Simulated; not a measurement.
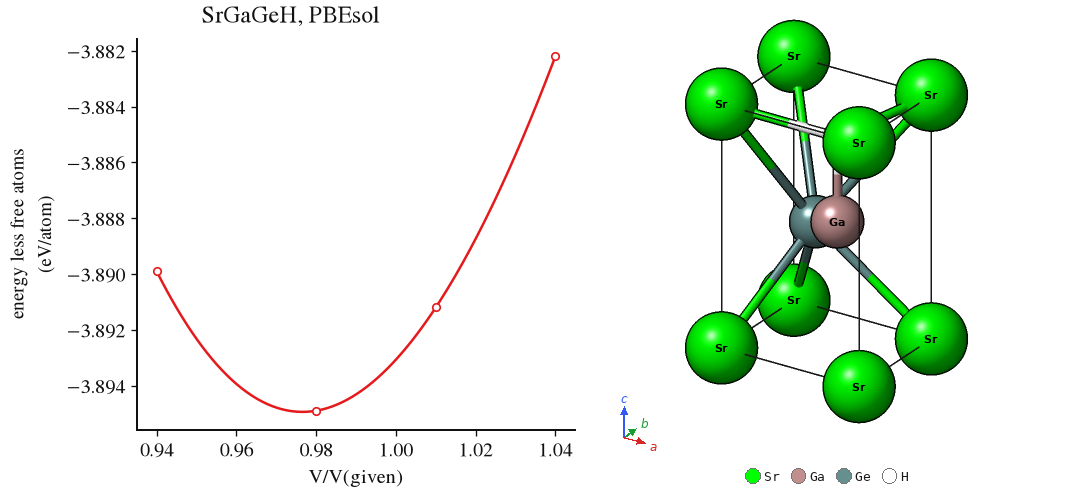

The plot gives the computed energy less free atoms against V/V(given) for SrGaGeH, space group P3m1 (No. 156). The conventional cell is drawn beside the plot.

Starting cell:
```xyz
4
Lattice="4.2221 0.0000 0.0000 -2.1111 3.6564 0.0000 0.0000 0.0000 4.9691" Properties=species:S:1:pos:R:3 pbc="T T T"
Sr    0.0000    0.0000    0.0000
Ga    2.1110    1.2188    2.7752
Ge    0.0000    2.4376    2.1874
H     2.1110    1.2188    4.5000
```

Method: periodic Kohn-Sham DFT of a crystal at fixed atoms, scaled to the stated factor times the given cell; pressure positive in compression, energy less spherical unpolarised free atoms. Level: PBEsol.

- method: all-electron LAPW
- relativity: scalar
- k mesh: 8×8×6
- occupations: Fermi–Dirac
- smearing width: 0.03 eV
- basis error target: 1 (meV/atom)
- nucleus: Gaussian

V(given) is 19.18 Å³/atom.

From this curve and the settings, what does the calculation give for the pressure at the same points?

The pressure falls from 2.382 GPa at V/V(given) 0.94 to −3.159 GPa at 1.04, and changes sign near 0.98.

```json
{"V/V(given)": "0.94", "pressure (GPa)": "2.382"}
{"V/V(given)": "0.98", "pressure (GPa)": "-0.212"}
{"V/V(given)": "1.01", "pressure (GPa)": "-1.811"}
{"V/V(given)": "1.04", "pressure (GPa)": "-3.159"}
```

Caveats: small gap, it may come from the mesh; the atomic fractions, and in a volume scan the shape, are frozen while scaling, which makes layered, chain and framework solids too stiff.

Cost: 4 timed runs behind this (inputs of 4 atoms) took 3.6 to 3.9 min of wall time each, on one thread of Intel Xeon at 2.5 GHz (Skylake/Cascade Lake). Launch command: `dft run input.yaml --threads 1 --pin off --max-ram 4096MiB --backend cpu --events-out ev --progress --plain --runs-dir out`. The hosts were shared, so the times are rough. The program was a development build.
